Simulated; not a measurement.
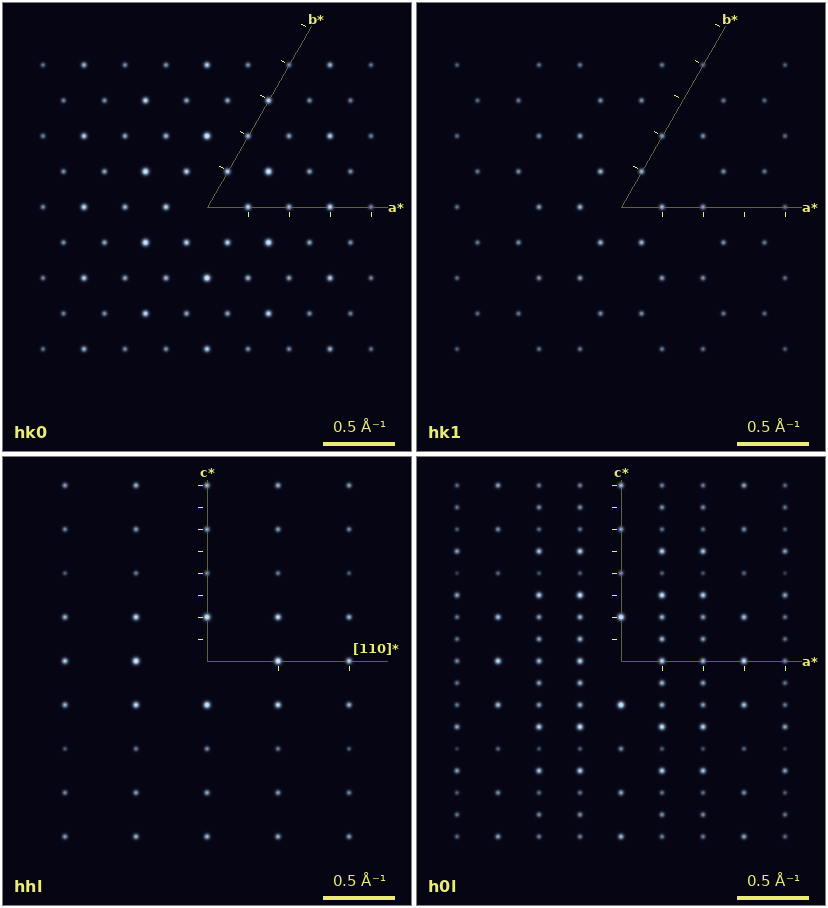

Four undistorted layers of reciprocal space, calculated for a single crystal (X-rays, kinematic |F|², B = 0.5 Å²). Tick marks count the reciprocal lattice steps of the conventional cell along each axis.

Question: What cell do the layers give?

Answer: a* = 0.290, b* = 0.290, c* = 0.155 Å⁻¹, γ* = 60°; the cell is hexagonal with a = 3.98 Å, c = 6.43 Å (hexagonal axes).

Question: Which reflection conditions do the layers show?

Answer: Reflections are present only under these conditions. hkl: no condition; hk0: no condition; h0l: no condition; hhl: l = 2n; 00l: l = 2n. The lattice is primitive (P). Further gaps, such as 0 3 1, 3 0 1, 3 0 3, come from atoms on special positions, not from the group's general conditions.

Question: Which space groups fit?

Answer: The intensities have Laue symmetry 6/mmm (the hk0 layer shows 6mm, hk1 shows 6mm). With these conditions the candidates are P6_3mc (No. 186), P-62c (No. 190), P6_3/mmc (No. 194). Diffraction geometry alone does not choose among them; the structure has P6_3mc. The compound is MnS. Structure: the input geometry of an electronic-structure calculation (not necessarily at equilibrium).

Cost: the run behind this (4 atoms in its input) needed 20 s (wall time) on 2 threads (processor not recorded). The program was a development build.
